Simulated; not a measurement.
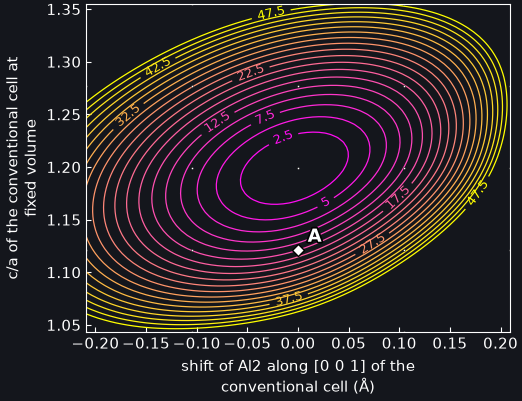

BaAlGeH (P3m1, No. 156; 4 atoms in the cell). The energy is mapped over a free internal coordinate and the cell. Coordinates scanned: (1) shift of Al2 along [0 0 1] of the conventional cell, Cartesian (0 0 1), its symmetry partners moved as symmetry demands (measured in the relaxed cell); (2) c/a of the conventional cell at fixed volume. Nothing is relaxed (all other coordinates fixed). The grid has 5 × 5 points. Points are written as (first, second). Energies are in meV/atom, from the lowest grid point. Computed with an electronic-structure code, DFT PBE, scalar-relativistic, plane waves, PAW. Settings: cutoff 520 eV, k-mesh 9×9×6 in the order of the run's cell vectors, gaussian smearing 0.05 eV, no spin polarisation.

In the figure: contour lines labelled in meV/atom (none above 47.5), dots at the grid points, the point A. Between grid points the surface is interpolated.

Which way does the force act at A, and how strong is it?

Answer. A, at (0.000 Å, 1.121), is not a stationary point. The computed force is 108 meV/atom for each Å towards smaller values of the first coordinate and 400 meV/atom for each unit towards larger values of the second coordinate.

Cost: the run behind this (4 atoms in its input) took 5.8 min (wall time) on one thread of Arm Neoverse V2. The command was `dft run input.yaml --threads 1 --pin off --max-ram 2048MiB --backend cpu --events-out ev --progress --plain --runs-dir out`. The host was shared, and the program was a development build.
